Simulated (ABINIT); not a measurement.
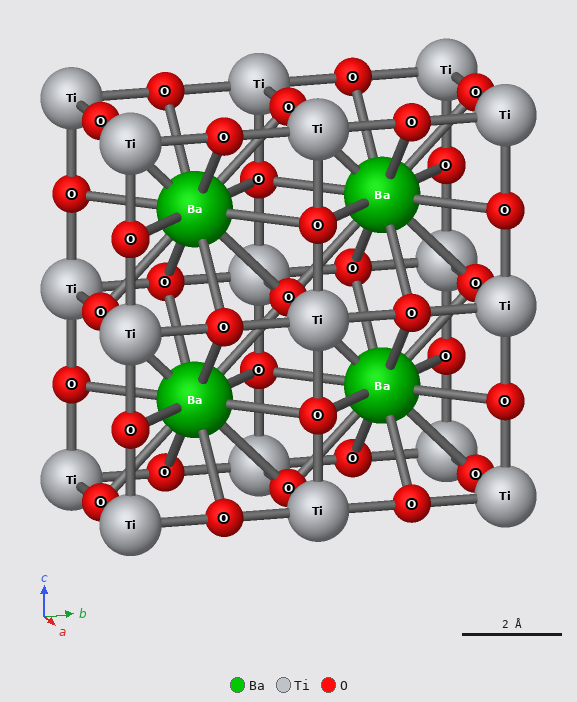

The structure as given in the input (ball-and-stick view of the cell of the calculation, repeated 1 × 2 × 2, seen slightly off an axis). An atom can appear more than once, as a periodic image.

**Geometry relaxation of BaTiO$_{3}$ (part 1 of 3)**

- system: BaTiO$_{3}$ (Pm-3m, 5 atoms in the cell)
- method: Kohn-Sham DFT of a periodic cell, LDA, PseudoDojo NC SR LDA v0.4.1 standard, no spin polarisation (ABINIT 10.8.3)

The structure derives from an entry of the Crystallography Open Database.

**Output**
```
.Version 10.8.3 of ABINIT
 Symmetries : space group Pm -3 m (#221); Bravais cP (primitive cubic)
================================================================================
 Values of the parameters that define the memory need of the present run
     intxc =       0    ionmov =       2      iscf =       7    lmnmax =       6
     lnmax =       6     mgfft =      48  mpssoang =       3    mqgrid =    3001
     natom =       5  nloc_mem =       1    nspden =       1   nspinor =       1
    nsppol =       1      nsym =      48    n1xccc =    2501    ntypat =       3
    occopt =       3   xclevel =       1
       mpw =        7138          nfft =      110592          nkpt =          10
================================================================================
================================================================================

--------------------------------------------------------------------------------
------------- Echo of variables that govern the present computation ------------
--------------------------------------------------------------------------------
 -outvars: echo values of preprocessed input variables --------
            acell      7.5702428553E+00  7.5702428553E+00  7.5702428553E+00 Bohr
              amu      1.37327000E+02  4.78800000E+01  1.59994000E+01
          chkprim           0
      chksymtnons           0
          dilatmx      1.08000000E+00
             ecut      4.20000000E+01 Hartree
           ecutsm      5.00000000E-01 Hartree
           ionmov           2
              ixc           7
         kptrlatt        5    0    0      0    5    0      0    0    5
          kptrlen      3.78512143E+01
            natom           5
            nband          24
            ngfft          48      48      48
             nkpt          10
            nstep          80
             nsym          48
            ntime          50
           ntypat           3
           occopt           3
          optcell           2
           prtden           0
        prtebands           0
           prteig           0
            prtwf           0
          spgroup         221
           tolmxf      2.00000000E-05
           tolsym      1.00000000E-06
           tolvrs      1.00000000E-12
           tsmear      1.83747000E-03 Hartree
            typat      1  2  3  3  3
           xangst      2.0029999987E+00  2.0029999987E+00  2.0029999987E+00
                       0.0000000000E+00  0.0000000000E+00  0.0000000000E+00
                       0.0000000000E+00  0.0000000000E+00  2.0029999987E+00
                       0.0000000000E+00  2.0029999987E+00  0.0000000000E+00
                       2.0029999987E+00  0.0000000000E+00  0.0000000000E+00
            xcart      3.7851214276E+00  3.7851214276E+00  3.7851214276E+00
                       0.0000000000E+00  0.0000000000E+00  0.0000000000E+00
                       0.0000000000E+00  0.0000000000E+00  3.7851214276E+00
                       0.0000000000E+00  3.7851214276E+00  0.0000000000E+00
                       3.7851214276E+00  0.0000000000E+00  0.0000000000E+00
             xred      5.0000000000E-01  5.0000000000E-01  5.0000000000E-01
                       0.0000000000E+00  0.0000000000E+00  0.0000000000E+00
                       0.0000000000E+00  0.0000000000E+00  5.0000000000E-01
                       0.0000000000E+00  5.0000000000E-01  0.0000000000E+00
                       5.0000000000E-01  0.0000000000E+00  0.0000000000E+00
            znucl       56.00000   22.00000    8.00000

================================================================================

 chkinp: Checking input parameters for consistency.

================================================================================
== DATASET  1 ==================================================================

--- !DatasetInfo
iteration_state: {dtset: 1, }
dimensions: {natom: 5, nkpt: 10, mband: 24, nsppol: 1, nspinor: 1, nspden: 1, mpw: 7138, }
cutoff_energies: {ecut:  42.0, pawecutdg:  -1.0, }
electrons: {nelect:   4.00000000E+01, charge:   0.00000000E+00, occopt:   3.00000000E+00, tsmear:   1.83747000E-03, }
meta: {optdriver: 0, ionmov: 2, optcell: 2, iscf: 7, paral_kgb: 0, }
...

 Exchange-correlation functional for the present dataset will be:
  LDA: Perdew-Wang 92 LSD fit to Ceperley-Alder data - ixc=7
  J.P.Perdew and Y.Wang, PRB 45, 13244 (1992)

 Real(R)+Recip(G) space primitive vectors, cartesian coordinates (Bohr,Bohr^-1):
 R(1)=  7.5702429  0.0000000  0.0000000  G(1)=  0.1320962  0.0000000  0.0000000
 R(2)=  0.0000000  7.5702429  0.0000000  G(2)=  0.0000000  0.1320962  0.0000000
 R(3)=  0.0000000  0.0000000  7.5702429  G(3)=  0.0000000  0.0000000  0.1320962
 Unit cell volume ucvol=  4.3383984E+02 bohr^3
 Angles (23,13,12)=  9.00000000E+01  9.00000000E+01  9.00000000E+01 degrees

 getcut: wavevector=  0.0000  0.0000  0.0000  ngfft=  48  48  48
         ecut(hartree)=     48.989   => boxcut(ratio)=   2.01242

--- Pseudopotential description ------------------------------------------------
- pspini: atom type   1  psp file is ./Ba.upf
  56.00000  10.00000  180309                  znucl, zion, pspdat
12 -1012 2 -1 1912                            pspcod,pspxc,lmax,lloc,mmax
     nproj     2     2     2

- pspini: atom type   2  psp file is ./Ti.upf
  22.00000  12.00000  180309                  znucl, zion, pspdat
12 -1012 2 -1 1568                            pspcod,pspxc,lmax,lloc,mmax
     nproj     2     2     2

- pspini: atom type   3  psp file is ./O.upf
   8.00000   6.00000  201201                  znucl, zion, pspdat
12 -1012 2 -1 926                             pspcod,pspxc,lmax,lloc,mmax
     nproj     2     2     1

   2.38488445E+03                                ecore*ucvol(ha*bohr**3)
--------------------------------------------------------------------------------

================================================================================

=== [ionmov= 2] Broyden-Fletcher-Goldfarb-Shanno method (forces)
================================================================================

--- Iteration: ( 1/50) Internal Cycle: (1/1)
--------------------------------------------------------------------------------

---SELF-CONSISTENT-FIELD CONVERGENCE--------------------------------------------

--- !BeginCycle
iteration_state: {dtset: 1, itime: 1, icycle: 1, }
solver: {iscf: 7, nstep: 80, nline: 4, wfoptalg: 0, }
tolerances: {tolvrs: 1.00E-12, }
...

     iter   Etot(hartree)      deltaE(h)  residm     vres2
 ETOT  1  -136.77706723123    -1.368E+02 1.183E-01 2.259E+03
 ETOT  2  -128.31023720040     8.467E+00 3.900E-01 3.891E+04
 ETOT  3  -137.30708348900    -8.997E+00 3.107E-02 5.808E+02
 ETOT  4  -137.32392023162    -1.684E-02 1.861E-02 4.019E+02
 ETOT  5  -137.37731968615    -5.340E-02 1.618E-02 1.043E+02
 ETOT  6  -137.39291218648    -1.559E-02 1.624E-02 1.360E+01
 ETOT  7  -137.39528555727    -2.373E-03 6.118E-03 6.997E-01
 ETOT  8  -137.39542811568    -1.426E-04 5.016E-03 1.153E-02
 ETOT  9  -137.39543121927    -3.104E-06 2.273E-03 1.423E-03
 ETOT 10  -137.39543150777    -2.885E-07 1.414E-03 1.319E-04
 ETOT 11  -137.39543153941    -3.164E-08 4.201E-04 5.445E-06
 ETOT 12  -137.39543154065    -1.233E-09 1.927E-04 4.661E-07
 ETOT 13  -137.39543154080    -1.569E-10 1.133E-04 1.252E-09
 ETOT 14  -137.39543154081    -9.635E-12 4.262E-05 3.304E-10
 ETOT 15  -137.39543154081     1.705E-13 6.533E-05 8.784E-11
 ETOT 16  -137.39543154081     1.108E-12 2.525E-05 1.423E-12
 ETOT 17  -137.39543154081     2.302E-12 3.693E-05 2.778E-12
 ETOT 18  -137.39543154081     2.785E-12 1.466E-05 3.117E-14

 At SCF step   18       vres2   =  3.12E-14 < tolvrs=  1.00E-12 =>converged.

 Cartesian components of stress tensor (hartree/bohr^3)
  sigma(1 1)=  3.04162804E-04  sigma(3 2)=  0.00000000E+00
  sigma(2 2)=  3.04162804E-04  sigma(3 1)=  0.00000000E+00
  sigma(3 3)=  3.04162804E-04  sigma(2 1)=  0.00000000E+00

--- !ResultsGS
iteration_state: {dtset: 1, itime: 1, icycle: 1, }
comment   : Summary of ground state results
lattice_vectors:
- [  7.5702429,   0.0000000,   0.0000000, ]
- [  0.0000000,   7.5702429,   0.0000000, ]
- [  0.0000000,   0.0000000,   7.5702429, ]
lattice_lengths: [   7.57024,    7.57024,    7.57024, ]
lattice_angles: [ 90.000,  90.000,  90.000, ] # degrees, (23, 13, 12)
lattice_volume:   4.3383984E+02
convergence: {deltae:  2.785E-12, res2:  3.117E-14, residm:  1.466E-05, diffor: null, }
etotal    :  -1.37395432E+02
entropy   :   0.00000000E+00
fermie    :   2.59943378E-01
cartesian_stress_tensor: # hartree/bohr^3
- [  3.04162804E-04,   0.00000000E+00,   0.00000000E+00, ]
- [  0.00000000E+00,   3.04162804E-04,   0.00000000E+00, ]
- [  0.00000000E+00,   0.00000000E+00,   3.04162804E-04, ]
pressure_GPa:  -8.9488E+00
xred      :
- [  5.0000E-01,   5.0000E-01,   5.0000E-01, Ba]
- [  0.0000E+00,   0.0000E+00,   0.0000E+00, Ti]
- [  0.0000E+00,   0.0000E+00,   5.0000E-01,  O]
- [  0.0000E+00,   5.0000E-01,   0.0000E+00,  O]
- [  5.0000E-01,   0.0000E+00,   0.0000E+00,  O]
cartesian_forces: # hartree/bohr
- [ -0.00000000E+00,  -0.00000000E+00,  -0.00000000E+00, ]
- [ -0.00000000E+00,  -0.00000000E+00,  -0.00000000E+00, ]
- [ -0.00000000E+00,  -0.00000000E+00,  -0.00000000E+00, ]
- [ -0.00000000E+00,  -0.00000000E+00,  -0.00000000E+00, ]
- [ -0.00000000E+00,  -0.00000000E+00,  -0.00000000E+00, ]
force_length_stats: {min:   0.00000000E+00, max:   0.00000000E+00, mean:   0.00000000E+00, }
...

 Integrated electronic density in atomic spheres:
 ------------------------------------------------
 Atom  Sphere_radius  Integrated_density
    1        2.00000          5.22012888
    2        2.00000          9.36087999
    3        2.00000          6.15572439
    4        2.00000          6.15572439
    5        2.00000          6.15572439

---OUTPUT-----------------------------------------------------------------------

 Cartesian coordinates (xcart) [bohr]
  3.78512142765000E+00  3.78512142765000E+00  3.78512142765000E+00
  0.00000000000000E+00  0.00000000000000E+00  0.00000000000000E+00
  0.00000000000000E+00  0.00000000000000E+00  3.78512142765000E+00
  0.00000000000000E+00  3.78512142765000E+00  0.00000000000000E+00
  3.78512142765000E+00  0.00000000000000E+00  0.00000000000000E+00
 Reduced coordinates (xred)
  5.00000000000000E-01  5.00000000000000E-01  5.00000000000000E-01
  0.00000000000000E+00  0.00000000000000E+00  0.00000000000000E+00
  0.00000000000000E+00  0.00000000000000E+00  5.00000000000000E-01
  0.00000000000000E+00  5.00000000000000E-01  0.00000000000000E+00
  5.00000000000000E-01  0.00000000000000E+00  0.00000000000000E+00
 Cartesian forces (fcart) [Ha/bohr]; max,rms= 0.00000E+00 0.00000E+00 (free atoms)
 -0.00000000000000E+00 -0.00000000000000E+00 -0.00000000000000E+00
 -0.00000000000000E+00 -0.00000000000000E+00 -0.00000000000000E+00
 -0.00000000000000E+00 -0.00000000000000E+00 -0.00000000000000E+00
 -0.00000000000000E+00 -0.00000000000000E+00 -0.00000000000000E+00
 -0.00000000000000E+00 -0.00000000000000E+00 -0.00000000000000E+00
 Gradient of E wrt nuclear positions in reduced coordinates (gred)
  0.00000000000000E+00  0.00000000000000E+00  0.00000000000000E+00
  0.00000000000000E+00  0.00000000000000E+00  0.00000000000000E+00
  0.00000000000000E+00  0.00000000000000E+00  0.00000000000000E+00
  0.00000000000000E+00  0.00000000000000E+00  0.00000000000000E+00
  0.00000000000000E+00  0.00000000000000E+00  0.00000000000000E+00
 Scale of Primitive Cell (acell) [bohr]
  7.57024285530000E+00  7.57024285530000E+00  7.57024285530000E+00
 Real space primitive translations (rprimd) [bohr]
  7.57024285530000E+00  0.00000000000000E+00  0.00000000000000E+00
  0.00000000000000E+00  7.57024285530000E+00  0.00000000000000E+00
  0.00000000000000E+00  0.00000000000000E+00  7.57024285530000E+00
 Unitary Cell Volume (ucvol) [Bohr^3]=  4.33839844735463E+02
 Angles (23,13,12)= [degrees]
  9.00000000000000E+01  9.00000000000000E+01  9.00000000000000E+01
 Lengths [Bohr]
  7.57024285530000E+00  7.57024285530000E+00  7.57024285530000E+00
 Stress tensor in cartesian coordinates (strten) [Ha/bohr^3]
  3.04162803827321E-04  0.00000000000000E+00  0.00000000000000E+00
  0.00000000000000E+00  3.04162803827335E-04  0.00000000000000E+00
  0.00000000000000E+00  0.00000000000000E+00  3.04162803827342E-04
 Total energy (etotal) [Ha]= -1.37395431540807E+02

--- Iteration: ( 2/50) Internal Cycle: (1/1)
--------------------------------------------------------------------------------

---SELF-CONSISTENT-FIELD CONVERGENCE--------------------------------------------

--- !BeginCycle
iteration_state: {dtset: 1, itime: 2, icycle: 1, }
solver: {iscf: 7, nstep: 80, nline: 4, wfoptalg: 0, }
tolerances: {tolvrs: 1.00E-12, }
...

     iter   Etot(hartree)      deltaE(h)  residm     vres2
 ETOT  1  -137.34555085217    -1.373E+02 1.915E-01 5.153E+02
 ETOT  2  -137.34426578441     1.285E-03 3.825E-03 2.944E+02
 ETOT  3  -137.37995919145    -3.569E-02 3.125E-03 6.843E+01
 ETOT  4  -137.39721109499    -1.725E-02 5.516E-04 3.436E+00
 ETOT  5  -137.39812199180    -9.109E-04 1.277E-03 2.651E-02
 ETOT  6  -137.39812957991    -7.588E-06 4.931E-03 3.094E-03
 ETOT  7  -137.39813029537    -7.155E-07 1.676E-03 1.144E-04
 ETOT  8  -137.39813032808    -3.272E-08 3.054E-03 2.685E-07
 ETOT  9  -137.39813032990    -1.817E-09 8.605E-04 3.609E-07
 ETOT 10  -137.39813033021    -3.126E-10 3.266E-04 3.397E-08
 ETOT 11  -137.39813033026    -4.772E-11 3.133E-04 2.771E-09
 ETOT 12  -137.39813033027    -3.865E-12 1.051E-04 1.237E-10
 ETOT 13  -137.39813033027    -4.036E-12 1.106E-04 2.988E-11
 ETOT 14  -137.39813033027    -4.263E-12 2.966E-05 1.739E-11
 ETOT 15  -137.39813033027     5.883E-12 3.859E-05 1.781E-12
 ETOT 16  -137.39813033027     5.684E-14 1.053E-05 3.316E-13

 At SCF step   16       vres2   =  3.32E-13 < tolvrs=  1.00E-12 =>converged.

 Cartesian components of stress tensor (hartree/bohr^3)
  sigma(1 1)=  1.50474420E-04  sigma(3 2)=  0.00000000E+00
  sigma(2 2)=  1.50474420E-04  sigma(3 1)=  0.00000000E+00
  sigma(3 3)=  1.50474420E-04  sigma(2 1)=  0.00000000E+00
```

The LDA cell relaxation behind this (5 atoms in its input) took 5.7 min of wall time on one thread of Arm Neoverse V2. Launch command: `abinit run.abi > log 2>&1`. The host was shared, so the time is rough.
